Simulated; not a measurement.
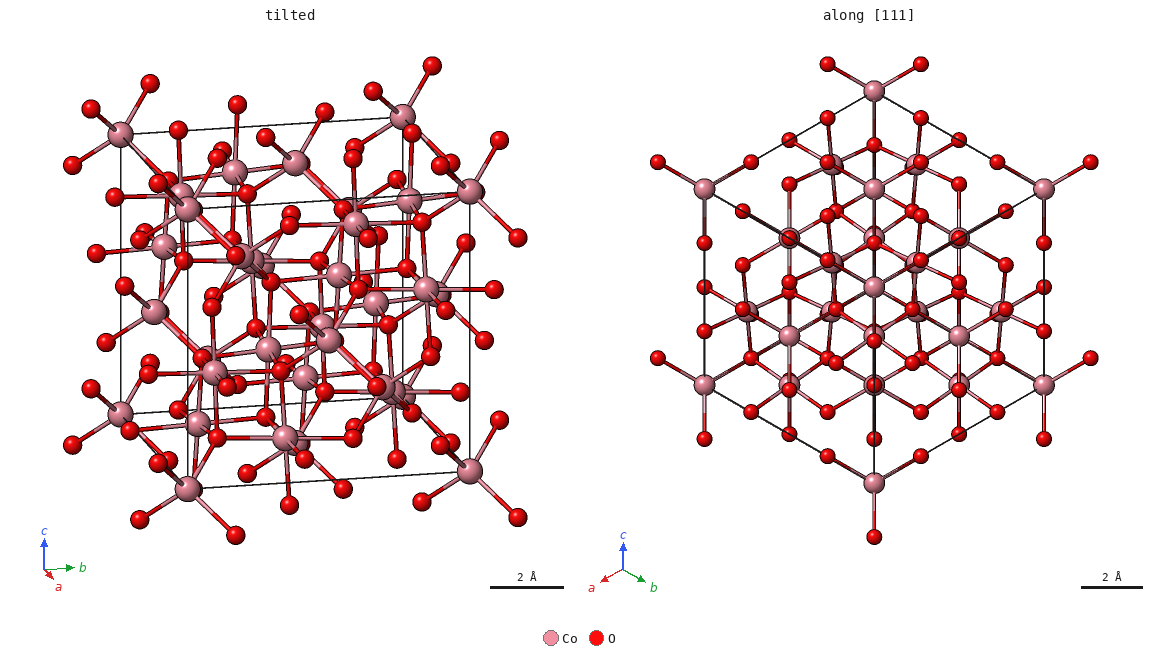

Crystal structure, ball-and-stick style, seen slightly off an axis and along [111]. Lines trace the edges of the conventional unit cell. Some atoms of the next cells are drawn as well.

Formula: Co3O4. It takes space group Fd-3m (No. 227) on a face-centred cubic lattice. Counting shared atoms by their share gives 24 Co, 32 O, or 56 atoms. Each O atom is coordinated by four Co in a distorted tetrahedral arrangement at about 1.9 Å. Co takes two kinds of site: 16d with six O in a distorted octahedral arrangement at about 1.9 Å; 8a with four O in a tetrahedral arrangement at about 1.9 Å. The bonds build a three-dimensional framework.

The structure was taken from a structure listed in the Materials Project. The geometry comes from a coarse first relaxation with the program, DFT PBEsol, scalar-relativistic, plane waves, PAW.

The PBEsol cell relaxation behind this (14 atoms in its input) took 1.9 min of wall time on 4 threads of virtual AMD Turin (Zen 5), with a peak memory of 1 GiB. The host was shared, and the program was a development build.
